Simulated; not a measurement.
System: CsBr, space group Fm-3m (No. 225).

Starting cell:
```yaml
crystal:
  lattice:
    - [0.00000, 3.66104, 3.66104]
    - [3.66104, 0.00000, 3.66104]
    - [3.66104, 3.66104, 0.00000]
  atoms:
    - { symbol: Cs, position: [0.00000, 0.00000, 0.00000] }
    - { symbol: Br, position: [0.50000, 0.50000, 0.50000] }
```

Computed with an electronic-structure code: periodic Kohn-Sham DFT of a crystal at fixed atoms, scaled to the stated factor times the given cell; pressure positive in compression. Level: PBEsol.

- method: frozen-core PAW
- relativity: scalar
- k mesh: 6×6×6
- occupations: Fermi–Dirac
- smearing width: 0.02 eV
- wave cutoff: 420 eV
- PAW set: soft_2

V(given) is 49.07 Å³/atom.

Describe the result: the pressure against V/V(given). The V/V(given) takes the values 0.941, 0.970, 1.000, 1.030, 1.060.

The pressure falls from 0.112 GPa at V/V(given) 0.941 to −1.034 GPa at 1.060, and changes sign near 0.949. The volume at zero pressure from a fit of the pressures is 46.6 Å³/atom. The bulk modulus from that fit is 12.3 GPa.

```
V/V(given)  pressure (GPa)
     0.941           0.112
     0.970          -0.262
     1.000          -0.573
     1.030          -0.827
     1.060          -1.034
```

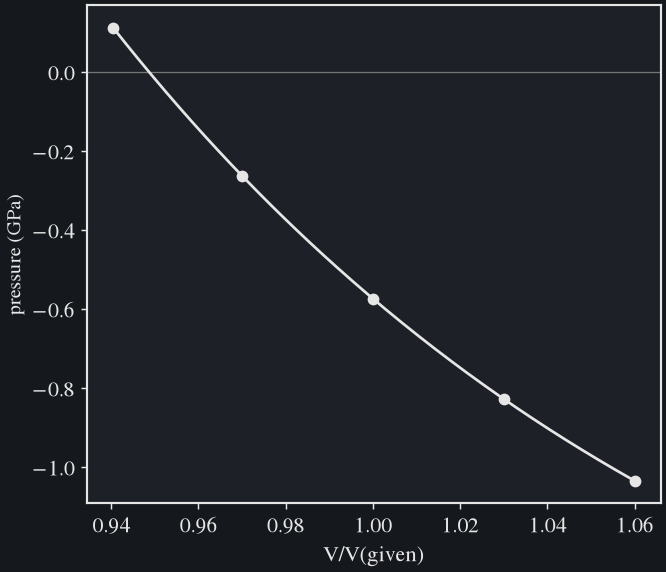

Limits of the calculation: PAW files made with PBE; no spin-orbit coupling on heavy atoms.

Time and hardware: 5 timed runs behind this (inputs of 2 atoms) needed 2.9 to 10 s of wall time each (median 3 s), on one thread (processor not recorded). The program was a development build.
